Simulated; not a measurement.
Geometry relaxation of TiSi₂ (part 2 of 2)

Continued. System: TiSi₂ (Fddd, 6 atoms in the cell). Method: DFT r2SCAN, scalar-relativistic, plane waves, PAW, no spin polarisation; cutoff 500 eV, 10×10×10 k-mesh, Gaussian smearing of 0.1 eV. The structure derives from an entry of the Crystallography Open Database. It belongs to a series of runs on one base structure; here: volume × 0.97, shape and atoms relaxed.

Geometry of the input (Å; fractional positions):
```
0.0000  4.0744  4.2151
2.3662  0.0000  4.2151
2.3662  4.0744  0.0000
Ti 0.7500  0.7500  0.7500
Ti 0.5000  0.5000  0.5000
Si 0.0873  0.4127  0.0873
Si 0.4127  0.0873  0.4127
Si 0.1627  0.8373  0.1627
Si 0.8373  0.1627  0.8373
```

```
basis re-selected at this cell: Δ(F+E_penalty+E_count) = +1.617e-6 eV, ΔP = -0.000 GPa vs the last step (what re-selecting the basis moved, of the pressure what is left beyond the Pulay correction that the steps carried, after the strain that the cell walked since its last selection, with what the two solves' SCF thresholds leave and, on support functions, any second-order correction that the steps lacked; it is no measure of the basis error at this ecutwfc). This SCF's stress stands 4.03e-2 GPa from its target on what of the cell is left free (relax.cell.stress_tol is 1.00e-1 GPa) and its largest allowed force component is 2.54e-3 eV/Å (relax.f_tol is 1.00e-2 eV/Å): within both
SCF converged after 4 iterations
Free energy (F): -7568.149584 eV
Harris-Foulkes:  -7568.149584 eV  (|F-HF|=2.50e-9)
Internal energy: -7568.139526 eV  (E = F + TS)
E sigma→0 (E₀):  -7568.144555 eV
Entropy (-TS):   -0.010058 eV (-1.676 meV/atom)
Fermi energy:    13.140463 eV
--- Per-component energies (eV) ---
  E_band       = -226.405359
  E_kinetic    = 725.210275
  E_local      = -1981.255621  (includes V_loc(G=0)·N_el)
  E_nonlocal   = 112.048264
  E_hartree    = 870.694165
  E_xc         = -401.180190
  E_vxc        = -479.301416  (∫ρ·V_xc dr)
  E_paw        = -4192.031119  (= ΣΔE_a)
  E_vpaw       = -371.596015  (= ΣTr[D̂ρ^β])
  E_aug_tail   = 0.000193  (compensation charges beyond the density's cutoff)
  E_vtau       = 27.100704  (kinetic-family band-sum trace: ∫τ·v_τ [+ j·A + Jᵃ·Aᵃ] dr)
  E_ewald      = -2700.812847
  E_core_change = -0.812646  (= ΣΔE_core)
  E_smearing   = -0.010058  (= −TS)
  E_closure    = 0.000000  (closes the sum)
  Σ components = -7568.149584   (vs F -7568.149584, Δ=0.00e0)
--- Forces (eV/Å), atoms counted from 1 ---
  atom   1  Ti    -0.00000000     0.00000000     0.00000000
  atom   2  Ti     0.00000000    -0.00000000     0.00000000
  atom   3  Si     0.00000000    -0.00254382     0.00000000
  atom   4  Si     0.00000000     0.00254382     0.00000000
  atom   5  Si     0.00000000     0.00254382     0.00000000
  atom   6  Si     0.00000000    -0.00254382     0.00000000
  max |Σ_I F_I| component: 0.00e0 eV/Å
--- Stress (GPa, compression-positive) ---
        4.821969       0.000000      -0.000000
        0.000000       4.769223      -0.000000
       -0.000000      -0.000000       4.753706
  P = ⅓ Tr σ = 4.7816 GPa (47.816 kbar)
--- Band table (eV; the first three rows and the last of 171) ---
  k-point 0: bands = ["-45.4027", "-45.3678", "-20.7631", "-20.7333", "-20.6549", "-20.6381", "-20.6126", "-20.6005", "-0.4516", "5.9909", "7.1932", "7.2058", "7.6063", "8.9662", "9.2583", "10.2974", "10.6263", "10.8346", "11.1184", "11.5587", "12.1169", "15.4764", "16.6265", "16.8793", "16.9564", "17.0262"]
  k-point 1: bands = ["-45.4021", "-45.3684", "-20.7624", "-20.7333", "-20.6578", "-20.6381", "-20.6123", "-20.6007", "-0.3364", "5.8168", "6.5234", "7.2050", "7.9753", "9.0654", "9.3146", "10.2691", "10.5525", "10.8043", "11.5612", "11.6176", "12.0916", "15.3582", "16.5841", "16.6318", "16.8608", "17.0348"]
  k-point 2: bands = ["-45.4002", "-45.3702", "-20.7616", "-20.7322", "-20.6660", "-20.6376", "-20.6122", "-20.6002", "0.0021", "5.3969", "5.6340", "7.1798", "7.9735", "8.9008", "9.8525", "9.8918", "11.0165", "11.1576", "11.8207", "11.8701", "12.3552", "15.0218", "16.2361", "16.3376", "16.5025", "16.5959"]
  k-point 170: bands = ["-45.3851", "-45.3851", "-20.7090", "-20.7090", "-20.6939", "-20.6939", "-20.6053", "-20.6053", "1.6382", "1.6382", "7.7240", "7.7240", "8.0019", "8.0019", "9.8936", "9.8936", "11.3633", "11.3633", "12.0220", "12.0220", "13.9612", "13.9612", "16.6866", "16.6866", "16.9279", "16.9279"]
--- Relaxed structure (3 steps of the walk, 3 accepted, 1 SCFs on fresh bases) ---
  F+E_penalty+E_count = -7568.14958353 eV   max|allowed force component| = 2.544e-3 eV/Å   (the final SCF, on the basis selected at the relaxed cell)
  cell:  # Å, volume = 81.2742 Å³
    - [2.8001386610098258e-33, 4.0660142868932825, 4.225660044173006]
    - [2.3651541768401376, 1.0347251900840004e-19, 4.225660044173006]
    - [2.3651541768401376, 4.0660142868932825, 1.0001889813345767e-19]
  atoms:
    - { symbol: Ti, position: [0.7500000000000001, 0.7500000000000001, 0.7499999999999999] }
    - { symbol: Ti, position: [0.5, 0.5, 0.5] }
    - { symbol: Si, position: [0.08710684521023343, 0.41289315478976657, 0.08710684521023343] }
    - { symbol: Si, position: [0.4128931547897665, 0.08710684521023349, 0.4128931547897665] }
    - { symbol: Si, position: [0.16289315478976663, 0.8371068452102334, 0.16289315478976663] }
    - { symbol: Si, position: [0.8371068452102336, 0.1628931547897664, 0.8371068452102337] }
```

## Trajectory as extended XYZ (Å, eV, eV/Å), 4 frames, from step=1 to step=4
```
6
Lattice="0.0000 4.0744 4.2151 2.3662 0.0000 4.2151 2.3662 4.0744 0.0000" Properties=species:S:1:pos:R:3:forces:R:3 step=1 energy=-7568.14843 pressure_GPa=4.93
Ti    3.5493    6.1116    6.3226    0.0000   0.0000   0.0000
Ti    2.3662    4.0744    4.2151    0.0000   0.0000   0.0000
Si    1.1831    0.7116    2.1075    0.0000  -0.0203   0.0000
Si    1.1831    3.3628    2.1075    0.0000   0.0203   0.0000
Si    2.3662    1.3256    4.2151    0.0000   0.0203   0.0000
Si    2.3662    6.8232    4.2151    0.0000  -0.0203   0.0000
6
Lattice="0.0000 4.0625 4.2273 2.3663 0.0000 4.2273 2.3663 4.0625 0.0000" Properties=species:S:1:pos:R:3:forces:R:3 step=2 energy=-7568.14949 pressure_GPa=4.75
Ti    3.5494    6.0937    6.3410    0.0000   0.0000   0.0000
Ti    2.3663    4.0625    4.2273    0.0000   0.0000   0.0000
Si    1.1831    0.7078    2.1137    0.0000  -0.0028   0.0000
Si    1.1831    3.3547    2.1137    0.0000   0.0028   0.0000
Si    2.3663    1.3234    4.2273    0.0000   0.0028   0.0000
Si    2.3663    6.8015    4.2273    0.0000  -0.0028   0.0000
6
Lattice="0.0000 4.0660 4.2257 2.3652 0.0000 4.2257 2.3652 4.0660 0.0000" Properties=species:S:1:pos:R:3:forces:R:3 step=3 energy=-7568.14959 pressure_GPa=4.78
Ti    3.5477    6.0990    6.3385    0.0000   0.0000   0.0000
Ti    2.3652    4.0660    4.2257    0.0000   0.0000   0.0000
Si    1.1826    0.7084    2.1128    0.0000  -0.0025   0.0000
Si    1.1826    3.3577    2.1128    0.0000   0.0025   0.0000
Si    2.3652    1.3247    4.2257    0.0000   0.0025   0.0000
Si    2.3652    6.8074    4.2257    0.0000  -0.0025   0.0000
6
Lattice="0.0000 4.0660 4.2257 2.3652 0.0000 4.2257 2.3652 4.0660 0.0000" Properties=species:S:1:pos:R:3:forces:R:3 step=4 energy=-7568.14958 pressure_GPa=4.78
Ti    3.5477    6.0990    6.3385    0.0000   0.0000   0.0000
Ti    2.3652    4.0660    4.2257    0.0000   0.0000   0.0000
Si    1.1826    0.7084    2.1128    0.0000  -0.0025   0.0000
Si    1.1826    3.3577    2.1128    0.0000   0.0025   0.0000
Si    2.3652    1.3247    4.2257    0.0000   0.0025   0.0000
Si    2.3652    6.8074    4.2257    0.0000  -0.0025   0.0000
```

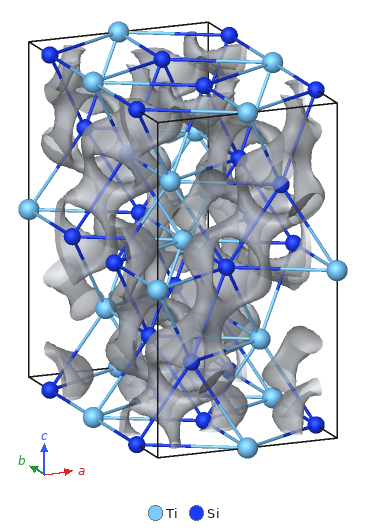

*Isosurface of the electron localisation function at 0.7 (grey), seen slightly off an axis. Only the valence region is drawn (cores and ρ < 0.01 e/Å³ removed). Sticks mark near contacts. The outline is the cell set on symmetry axes.*

Values along some short contacts: Si–Si (2.50 Å): the ELF peaks at about 0.80 between the atoms (a shared electron pair). Ti–Si (2.52 Å): the ELF is about 0.40 at the midpoint. The fields are those of the smooth PAW valence density.

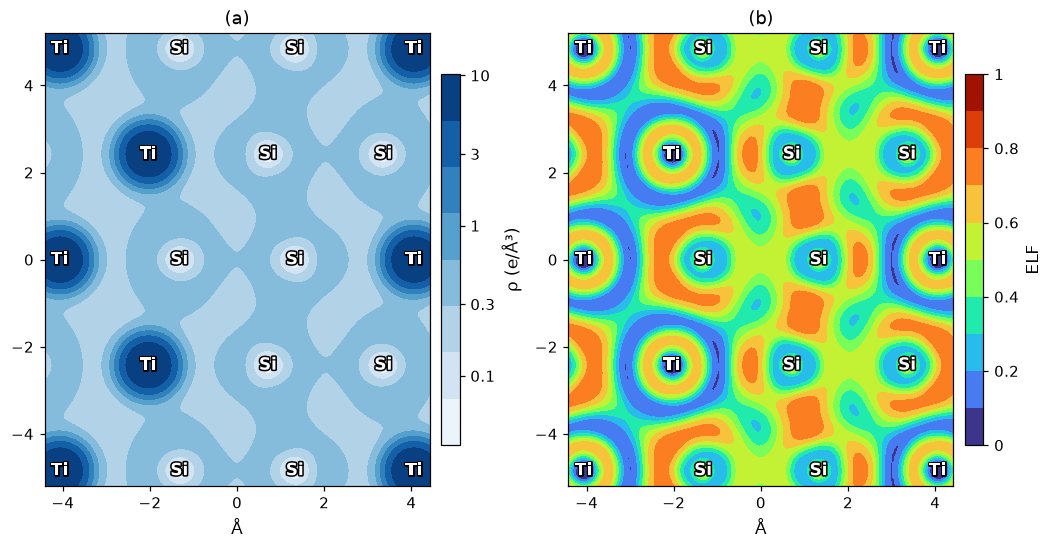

*(a) valence electron density; (b) electron localisation function on the (101) plane of the conventional cell.*

The plane passes through Ti and Si nuclei. Ti–Si (2.52 Å): the density is about 0.34 e/Å³ at the midpoint; the ELF is about 0.40 at the midpoint. Away from the nuclei the density in this plane falls to 0.19 e/Å³ at its lowest. The strong features right at Ti lie inside the PAW spheres (semicore, d or f shells) and say nothing about bonding.

Cost: a run of the r2SCAN fixed-volume relaxation behind this (6 atoms in its input) needed 1.9 min of wall time on 2 threads of Arm Neoverse V1, with a peak memory of 0.91 GiB. The command was `dft run input.yaml --threads 2 --pin off --max-ram 5120MiB --backend cpu --events-out ev --progress --plain --runs-dir out`. The host was shared, so the time is rough. The program was a development build.
